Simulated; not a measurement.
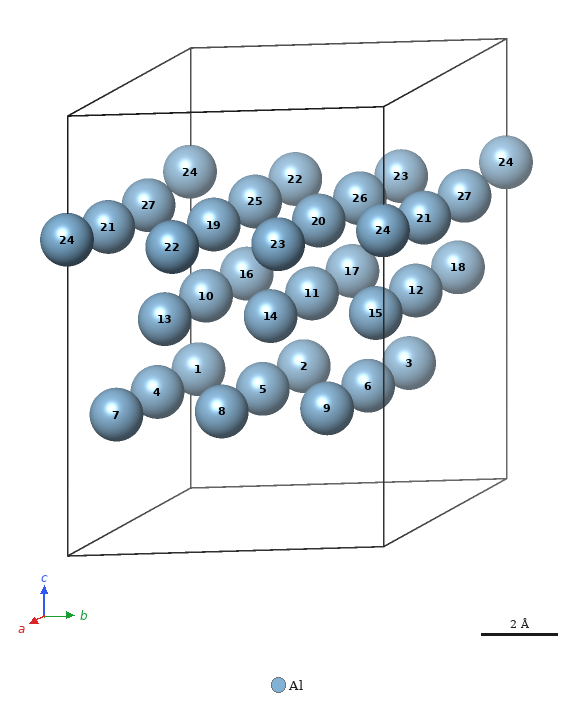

**Figure 1.** The structure (spheres-only view of the cell of the calculation, with the vacuum cut short, seen slightly off an axis; atoms are numbered from 1 in the order of the input). An atom can appear more than once, as a periodic image.

**Al: single-point calculation**

The run: single-point calculation of Al (slab, 27 atoms in the cell). Method and program: DFT PBE+D3(BJ), scalar-relativistic, plane waves, PAW, no spin polarisation.

The structure derives from an entry of the Crystallography Open Database. It belongs to a series of runs on one base structure; here: the slab at its places in the relaxed adsorbed structure. Figures and captions count atoms from 1; the log counts them from 0 in places.

### Input file
```yaml
crystal:
  lattice:
    - [8.4486369609, 0.0, 0.0]
    - [-4.2243184805, 7.3167342355, 0.0]
    - [0.0, 0.0, 24.1614554614]
  atoms:
    - { symbol: Al, position: [0.2222222222, 0.1111111111, 0.3311058811] }
    - { symbol: Al, position: [0.2222222222, 0.4444444444, 0.3311058811] }
    - { symbol: Al, position: [0.2222222222, 0.7777777778, 0.3311058811] }
    - { symbol: Al, position: [0.5555555556, 0.1111111111, 0.3311058811] }
    - { symbol: Al, position: [0.5555555556, 0.4444444444, 0.3311058811] }
    - { symbol: Al, position: [0.5555555556, 0.7777777778, 0.3311058811] }
    - { symbol: Al, position: [0.8888888889, 0.1111111111, 0.3311058811] }
    - { symbol: Al, position: [0.8888888889, 0.4444444444, 0.3311058811] }
    - { symbol: Al, position: [0.8888888889, 0.7777777778, 0.3311058811] }
    - { symbol: Al, position: [0.4441012848, 0.2215401198, 0.4300477074] }
    - { symbol: Al, position: [0.4449300243, 0.5570300405, 0.4290625174] }
    - { symbol: Al, position: [0.4456700836, 0.8860463199, 0.4289723197] }
    - { symbol: Al, position: [0.7807496315, 0.2219425934, 0.429403489] }
    - { symbol: Al, position: [0.7802631847, 0.5568538277, 0.4292449715] }
    - { symbol: Al, position: [0.7798109565, 0.8891897797, 0.4291970933] }
    - { symbol: Al, position: [0.1124541542, 0.2210918142, 0.429454104] }
    - { symbol: Al, position: [0.1153323267, 0.5567330646, 0.4291600399] }
    - { symbol: Al, position: [0.1119716869, 0.8895781076, 0.4294363324] }
    - { symbol: Al, position: [0.6707353329, 0.3341385261, 0.5265043737] }
    - { symbol: Al, position: [0.6672318626, 0.6652325214, 0.527231131] }
    - { symbol: Al, position: [0.6680616042, -0.0007569119, 0.5271016646] }
    - { symbol: Al, position: [0.0021391274, 0.3317635986, 0.5266164207] }
    - { symbol: Al, position: [0.001107218, 0.6665350398, 0.5262136346] }
    - { symbol: Al, position: [-0.005162804, -0.004166755, 0.5378578021] }
    - { symbol: Al, position: [0.3362653829, 0.334779905, 0.5268152166] }
    - { symbol: Al, position: [0.3347651671, 0.6658326805, 0.5268791214] }
    - { symbol: Al, position: [0.3366798987, -0.0024012967, 0.5262349711] }
basis:
  ecutwfc: 420
kpoints:
  mp_grid: { grid: [3, 3, 1] }
hamiltonian:
  xc: pbe
  dispersion: d3bj
scf:
  occupations: { method: gaussian, width: 0.1 }
output:
  forces: true
  eigenvalues: true
  write_density: true
  volumetric_format: npy
efield:
  axis: 3
  dipole_correction: true
  ramp_width: 0.04
```

Launch command:
```bash
dft run input.yaml --threads 4 --pin off --max-ram 10240MiB --backend cpu --events-out ev --progress --plain --runs-dir out
```

### The program's output
```
Engine: dft, x86_64-unknown-linux-gnu
Pseudopotentials: kind: paw
Pseudopotential: Al, paw, valence charge 3, recommended cutoff 420 eV (normal), Al.paw
Functional definition: PBE
  parameter kappa = 0.804
  parameter beta = 0.06672455060314922
  exchange = pbe_x(kappa = kappa, mu = beta*pi^2/3)
  correlation = pbe_c(beta = beta)
Crystal: 27 atoms, lattice volume = 1493.575 Å³
Basis set: ecut = 420 eV, 29187 PW (Γ), exchange–correlation on 120×120×324 points (8 copies of the dense FFT grid, shifted against one another)
Bands: 68, of which v1, the nominal top of the filled ones, is band 41 counted from 1 (40 counted from 0)
Symmetry: 1 space group operations
Space group: P1 (ITA 1), of the structure as read, at distance tolerance 1.1e-4 Å
k-points: 5 of 9 (time reversal used)
Non-local potential: Al, projectors of the file, l = 0: 2, l = 1: 2, l = 2: 1
PAW form: soft (Blöchl's): semilocal exchange-correlation on the pseudo side does not see the compensation charge
PAW one-centre angular grid: Al, 110 points (default); XC on 64 Gauss nodes
Initial density: superposition of atomic densities (neutral atoms: chi_scale 0, normalization atom), corrected by the library's trained network
Initial wavefunctions: pseudopotential atomic-orbital guess
Functional: x = pbe(κ = 0.804, μ = 0.2195149727645171), c = pbe(β = 0.06672455060314922)
SCF iter   1: F=—  HF=-14512.179653 eV  |F-HF|=—  |Δ(HF+E_count)|=         —  Δρ=1.65e-3  dr2=1.65e-1  ethr=1.77e-3  p=0.003 e·Å  D=3.36e-4 V/Å  ΔV_dip=-0.01 eV  dr2_dipole=3.51e-4  V_vac-E_F(+/−)=3.85/3.85 eV  ⟨swp⟩=11.8  Hψ=2176  notcnv=0  defer=3
efield: sawtooth ramp at fractional position 0.9145 (placed from the atoms, in the widest stretch of the axis that holds none; the zero of the levels goes with the place), width 0.0400; the density the first Hamiltonian is built on has a dipole p = 0.003 e·Å; the dipole correction subtracts the counter field D = 3.36e-4 V/Å, which shifts the + side's vacuum level by -0.01 eV against the − side's; the planar-averaged density in the ramp window peaks in size at 3.1e-6 e/Å³
preconditioner: auto → LDOS  [metal: Δε(μ)=0.049 eV  Ē_g=6.183 eV  σ=0.100 eV  W_gap=0.26  n_scr=108 (ndim 8)  ℏωp=8.6 eV  f_vac=0.583  D(μ)=20.33/eV (n_scr^D=96)  β→1.0]
SCF iter   2: F=—  HF=-14512.157020 eV  |F-HF|=—  |Δ(HF+E_count)|=   2.26e-2  Δρ=5.22e-4  dr2=7.48e-3  ethr=2.03e-4  p=0.001 e·Å  D=1.57e-4 V/Å  ΔV_dip=-0.00 eV  dr2_dipole=2.64e-5  V_vac-E_F(+/−)=3.81/3.82 eV  ⟨swp⟩=2.2  Hψ=602  notcnv=0  defer=16
SCF iter   3: F=—  HF=-14512.158980 eV  |F-HF|=—  |Δ(HF+E_count)|=   1.96e-3  Δρ=1.49e-4  dr2=1.61e-3  ethr=9.23e-6  p=0.002 e·Å  D=2.24e-4 V/Å  ΔV_dip=-0.01 eV  dr2_dipole=2.99e-5  V_vac-E_F(+/−)=3.78/3.78 eV  ⟨swp⟩=2.0  Hψ=424  notcnv=0  defer=16
SCF iter   4: F=—  HF=-14512.158930 eV  |F-HF|=—  |Δ(HF+E_count)|=   5.01e-5  Δρ=5.04e-5  dr2=1.38e-4  ethr=1.98e-6  p=0.001 e·Å  D=1.61e-4 V/Å  ΔV_dip=-0.00 eV  dr2_dipole=4.58e-10  V_vac-E_F(+/−)=3.76/3.76 eV  ⟨swp⟩=2.2  Hψ=478  notcnv=0  defer=16
SCF iter   5: F=—  HF=-14512.158933 eV  |F-HF|=—  |Δ(HF+E_count)|=   3.66e-6  Δρ=1.42e-5  dr2=8.62e-6  ethr=1.70e-7  p=0.002 e·Å  D=1.93e-4 V/Å  ΔV_dip=-0.00 eV  dr2_dipole=1.08e-6  V_vac-E_F(+/−)=3.76/3.76 eV  ⟨swp⟩=2.4  Hψ=513  notcnv=0  defer=16
SCF iter   6: F=—  HF=-14512.158643 eV  |F-HF|=—  |Δ(HF+E_count)|=   2.90e-4  Δρ=3.55e-6  dr2=3.79e-7  ethr=1.06e-8  p=0.002 e·Å  D=1.91e-4 V/Å  ΔV_dip=-0.00 eV  dr2_dipole=1.99e-8  V_vac-E_F(+/−)=3.76/3.76 eV  ⟨swp⟩=2.6  Hψ=548  notcnv=0  defer=16
SCF iter   7: F=-14512.158644 eV  HF=-14512.158644 eV  |F-HF|=4.98e-8  |Δ(HF+E_count)|=   6.42e-7  Δρ=8.59e-7  dr2=5.17e-8  ethr=1.23e-10  p=0.002 e·Å  D=1.93e-4 V/Å  ΔV_dip=-0.00 eV  dr2_dipole=5.56e-9  V_vac-E_F(+/−)=3.76/3.76 eV  ⟨swp⟩=56.0  Hψ=2714  notcnv=0
SCF 1 converged in 7 iterations: F = -14512.158644 eV  dr2 = 5.17e-8
  greatest PAW one-centre occupation: 0.475 electrons in one spin orbital (limit 2), on the Al atom at site 23 (counted from 0), in its partial waves of l = 0
SCF converged after 7 iterations
Free energy (F): -14512.158644 eV
Harris-Foulkes:  -14512.158644 eV  (|F-HF|=4.98e-8)
Internal energy: -14512.051651 eV  (E = F + TS)
E sigma→0 (E₀):  -14512.105147 eV
Entropy (-TS):   -0.106993 eV (-3.963 meV/atom)
Fermi energy:    -0.195590 eV
Dipole field:    D = 0.000156 V/Å  (p = 0.001292 e·Å, saw-weighted, corrected)
Work function:   Φ+ = 3.7558 eV   Φ− = 3.7596 eV
Levels:          The Fermi level and band energies are counted from a zero that moves with the ramp; work functions are not
--- Per-component energies (eV) ---
  E_band       = -360.386789
  E_kinetic    = 590.369466
  E_local      = -19154.889766  (includes V_loc(G=0)·N_el)
  E_nonlocal   = 283.970428
  E_hartree    = 9389.795847
  E_xc         = -1057.195242
  E_vxc        = -760.532924  (∫ρ·V_xc dr)
  E_paw        = -12617.964139  (= ΣΔE_a)
  E_vpaw       = -98.891072  (= ΣTr[D̂ρ^β])
  E_aug_tail   = -0.000057  (compensation charges beyond the density's cutoff)
  E_efield     = 0.000000  (sawtooth field / dipole correction)
  E_vefield    = 0.001539  (∫n·V_field dr)
  E_ewald      = 8060.143292
  E_disp       = -6.281479  (pairwise vdW)
  E_smearing   = -0.106993  (= −TS)
  E_closure    = -0.000000  (closes the sum)
  Σ components = -14512.158644   (vs F -14512.158644, Δ=0.00e0)
--- Forces (eV/Å), atoms counted from 1 ---
  atom   1  Al     0.03986004     0.01367122     0.00598457
  atom   2  Al     0.01829413    -0.00023208    -0.04637497
  atom   3  Al     0.01103357     0.01207851    -0.04528923
  atom   4  Al    -0.01443036     0.04505400     0.01021356
  atom   5  Al     0.03632797    -0.03990121     0.00522342
  atom   6  Al    -0.00130108    -0.00621264    -0.05426150
  atom   7  Al    -0.00798795     0.01453152    -0.00094239
  atom   8  Al    -0.03087122    -0.02287373     0.00222915
  atom   9  Al     0.01341267    -0.01984569    -0.00395652
  atom  10  Al     0.05549226     0.01203751    -0.10599400
  atom  11  Al     0.09213521    -0.07209567    -0.02529110
  atom  12  Al    -0.04428457     0.12083014    -0.03208672
  atom  13  Al    -0.05439427     0.01283325    -0.04606417
  atom  14  Al    -0.01724833    -0.04439071    -0.03847571
  atom  15  Al     0.04490577     0.01697277     0.15188001
  atom  16  Al    -0.00754142    -0.03146647     0.10732600
  atom  17  Al    -0.09118559    -0.04809846    -0.04298174
  atom  18  Al    -0.01561883     0.01493033     0.09894466
  atom  19  Al    -0.04211483    -0.04174786     0.07756976
  atom  20  Al    -0.00661004     0.00159928     0.00830050
  atom  21  Al    -0.02091900     0.00181010     0.01990808
  atom  22  Al    -0.00560433     0.02944798     0.06096993
  atom  23  Al     0.03699737     0.01312338     0.08359213
  atom  24  Al     0.19446476     0.09884131    -0.43021798
  atom  25  Al    -0.01316204    -0.14902755     0.06780725
  atom  26  Al    -0.01417008    -0.00798226     0.07514293
  atom  27  Al    -0.15548492     0.07610994     0.09694756
  max |Σ_I F_I| component: 1.03e-4 eV/Å
--- Band table (eV; the first three rows and the last of 5) ---
  k-point 0: bands = ["-10.9599", "-9.3174", "-8.2855", "-8.2490", "-8.2437", "-8.2377", "-8.2235", "-8.1445", "-6.8051", "-6.6417", "-6.6330", "-6.6203", "-6.6083", "-6.5900", "-6.5440", "-4.1932", "-4.1353", "-4.1256", "-4.0987", "-4.0931", "-4.0710", "-3.6186", "-3.0180", "-3.0067", "-3.0042", "-2.9852", "-2.8701", "-2.8632", "-1.9085", "-1.9001", "-1.2147", "-1.1886", "-1.1401", "-1.1325", "-1.0913", "-1.0805", "-1.0762", "-1.0607", "-1.0491", "-0.9772", "-0.2929", "-0.2665", "-0.2621", "-0.2535", "-0.1881", "-0.1682", "-0.1575", "1.2083", "1.2443", "1.2507", "1.2703", "1.2904", "1.3141", "1.3217", "1.3258", "1.3284", "1.3473", "1.6168", "1.6228", "2.2796", "2.4996", "2.5310", "2.5426", "2.5855", "2.5926", "2.6211", "3.3341", "3.6137"]
  k-point 1: bands = ["-10.6547", "-9.7406", "-9.0168", "-8.8387", "-8.8216", "-8.1039", "-7.2149", "-7.2025", "-7.0412", "-7.0240", "-6.4914", "-6.1480", "-5.5925", "-5.4337", "-5.4204", "-5.2727", "-5.2586", "-4.7114", "-4.6867", "-4.5584", "-3.7078", "-3.6910", "-3.5594", "-3.3292", "-3.0291", "-3.0108", "-2.7104", "-2.7030", "-2.4675", "-2.2017", "-1.7134", "-1.6936", "-1.6145", "-1.5996", "-1.5684", "-1.3869", "-1.3701", "-0.8714", "-0.8320", "-0.1575", "-0.1184", "-0.0284", "-0.0209", "0.0832", "0.1930", "0.1971", "0.5963", "0.9229", "1.0312", "1.3389", "1.3543", "1.3929", "1.4225", "1.8613", "1.8826", "2.0540", "2.0712", "2.1194", "2.1498", "2.2059", "2.2160", "2.7148", "3.1604", "3.1811", "3.2404", "3.2759", "3.2951", "3.4955"]
  k-point 2: bands = ["-10.6545", "-9.7416", "-9.0166", "-8.8424", "-8.8166", "-8.1042", "-7.2183", "-7.1976", "-7.0454", "-7.0215", "-6.4921", "-6.1469", "-5.5940", "-5.4409", "-5.4136", "-5.2762", "-5.2553", "-4.7028", "-4.6954", "-4.5563", "-3.7074", "-3.6922", "-3.5566", "-3.3295", "-3.0237", "-3.0176", "-2.7125", "-2.7024", "-2.4675", "-2.2005", "-1.7042", "-1.7014", "-1.6158", "-1.6060", "-1.5590", "-1.3931", "-1.3663", "-0.8623", "-0.8401", "-0.1479", "-0.1325", "-0.0280", "-0.0230", "0.0861", "0.1851", "0.2038", "0.5957", "0.9210", "1.0363", "1.3314", "1.3602", "1.4000", "1.4170", "1.8692", "1.8808", "2.0598", "2.0691", "2.1242", "2.1448", "2.2024", "2.2090", "2.7149", "3.1694", "3.1786", "3.2394", "3.2764", "3.2928", "3.4969"]
  k-point 4: bands = ["-10.6547", "-9.7408", "-9.0165", "-8.8399", "-8.8203", "-8.1041", "-7.2132", "-7.2041", "-7.0425", "-7.0227", "-6.4917", "-6.1482", "-5.5918", "-5.4332", "-5.4214", "-5.2735", "-5.2574", "-4.7112", "-4.6881", "-4.5582", "-3.7049", "-3.6934", "-3.5615", "-3.3286", "-3.0266", "-3.0113", "-2.7078", "-2.7031", "-2.4675", "-2.1927", "-1.7146", "-1.6953", "-1.6174", "-1.6026", "-1.5695", "-1.3910", "-1.3766", "-0.8698", "-0.8327", "-0.1575", "-0.1204", "-0.0211", "-0.0162", "0.0850", "0.1968", "0.1986", "0.5973", "0.9241", "1.0298", "1.3364", "1.3510", "1.3903", "1.4204", "1.8627", "1.8822", "2.0522", "2.0690", "2.1173", "2.1481", "2.2083", "2.2167", "2.7146", "3.1597", "3.1786", "3.2452", "3.2748", "3.2970", "3.4979"]
```

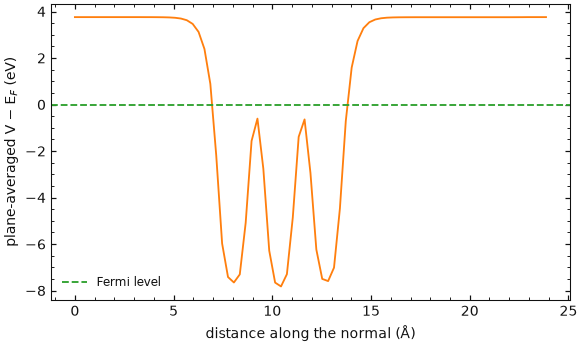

**Figure 2.** Plane average of the electrostatic potential energy of an electron across the cell, from the Fermi level. The vacuum level lies 3.76 eV above the Fermi level.

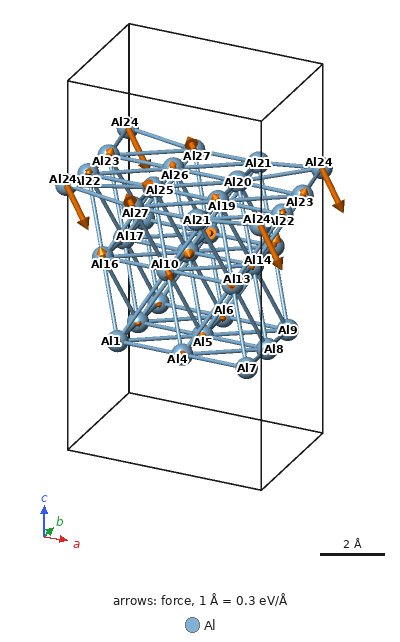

**Figure 3.** Forces on the atoms as orange arrows (ball-and-stick view of the cell of the calculation, with the vacuum cut short, seen slightly off an axis; atoms are numbered from 1 in the order of the input); the smallest are left out. The largest act on Al24 (0.48 eV/Å); Al27 (0.20 eV/Å); Al15, Al25 (0.16 eV/Å). The geometry is not a stationary point of this energy.

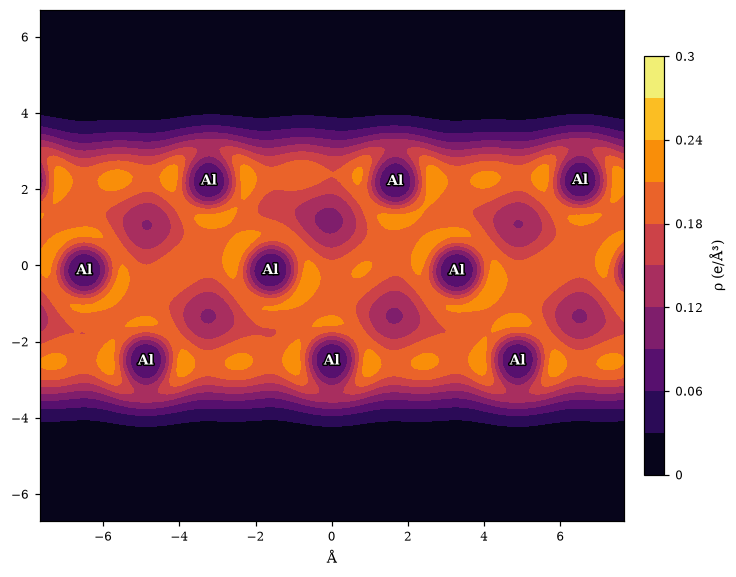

**Figure 4.** Valence pseudo-density on the (110) plane of the calculation cell, a cut from vacuum to vacuum. Atoms in the plane: Al. Al–Al (2.87 Å): the density is about 0.2 e/Å³ at the midpoint. The density dies away to nearly zero in the vacuum. The plotted fields are those of the smooth pseudo-waves, so they aren't physical inside the PAW spheres.

### Results in brief

```json
{"quantity": "outcome", "value": "converged"}
{"quantity": "electrons treated", "value": "81"}
{"quantity": "free energy", "value": "−14512.1586 eV"}
{"quantity": "work function, top face", "value": "3.76 eV"}
{"quantity": "work function, bottom face", "value": "3.76 eV"}
{"quantity": "Fermi energy", "value": "−0.196 eV"}
{"quantity": "gap on the k-point mesh", "value": "none (metallic)"}
{"quantity": "work function (upper face)", "value": "3.76 eV"}
{"quantity": "largest force (length of the vector)", "value": "0.482 eV/Å"}
{"quantity": "hardware", "value": "4 threads of Intel Xeon (Granite Rapids), 32 GiB of memory available, shared host"}
{"quantity": "wall time", "value": "11 s (CPU time 40 s)"}
{"quantity": "peak memory", "value": "2.4 GiB"}
```
